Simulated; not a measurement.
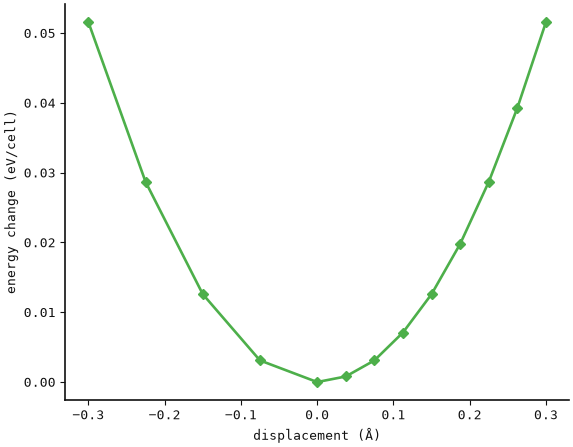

Plotted: energy change against displacement for KI, space group Fm-3m (No. 225).

The given structure:
```xyz
2
Lattice="0.0000 3.5246 3.5246 3.5246 0.0000 3.5246 3.5246 3.5246 0.0000" Properties=species:S:1:pos:R:3 pbc="T T T"
K     0.0000    0.0000    0.0000
I     3.5246    3.5246    3.5246
```

Calculation: all atoms of one element of a crystal moved along a line, all else fixed, by plane-wave density functional theory with PAW datasets, free energies less that of the undisturbed cell, pressure positive in compression; scalar-relativistic. Level: PBE, no spin polarisation.

```tsv
setting	value
wave cutoff	420 eV
k mesh	6×6×6
occupations	Gaussian
smearing width	0.05 eV
k shift	(0, 0, 0) (mesh steps)
start	as given
moved element	K
direction	(0.7071, -0.7071, 0) (Cartesian unit vector)
```

The points at displacement −0.225, −0.075, 0.15 and 0.3 follow from computed ones by symmetry.

From this curve and the settings, what does the calculation give for the force along the direction (sum over moved atoms), pressure and gap on the k mesh at the same points?

The force along the direction (sum over moved atoms) falls from 0.3537 eV/Å at displacement −0.3000 Å to −0.3537 eV/Å at 0.3000 Å, and changes sign near 0.000 Å. The pressure goes from 1.050 GPa at displacement −0.3000 Å to 1.050 GPa at 0.3000 Å, not monotonically, with a low of 0.681 GPa at 0.0000 Å. The gap on the k mesh stays open and runs from 4.002 eV at displacement −0.3000 Å to 4.002 eV at 0.3000 Å, with its least value, 3.983 eV, at 0.0000 Å.

```csv
displacement (Å),force along the direction (sum over moved atoms) (eV/Å),pressure (GPa),gap on the k mesh (eV)
-0.3000,0.3537,1.050,4.002
-0.2250,0.2591,0.888,3.994
-0.1500,0.1697,0.772,3.988
-0.0750,0.0840,0.704,3.985
0.0000,0.0000,0.681,3.983
0.0375,-0.0419,0.686,3.984
0.0750,-0.0840,0.704,3.985
0.1125,-0.1266,0.732,3.986
0.1500,-0.1697,0.772,3.988
0.1875,-0.2140,0.824,3.991
0.2250,-0.2591,0.888,3.994
0.2625,-0.3056,0.963,3.998
0.3000,-0.3537,1.050,4.002
```

Limits of the calculation: reference crystal is not relaxed.

Cost: 7 of the runs behind this (PBE single point; inputs of 2 atoms) needed 1.8 to 7.6 s of wall time each (median 7.3 s), on one thread of Arm Neoverse V1. Launch command: `dft run input.yaml --threads 1 --pin off --max-ram 2560MiB --backend cpu --events-out ev --progress --plain --runs-dir out`. The hosts were shared, so the times are rough. The program was a development build.
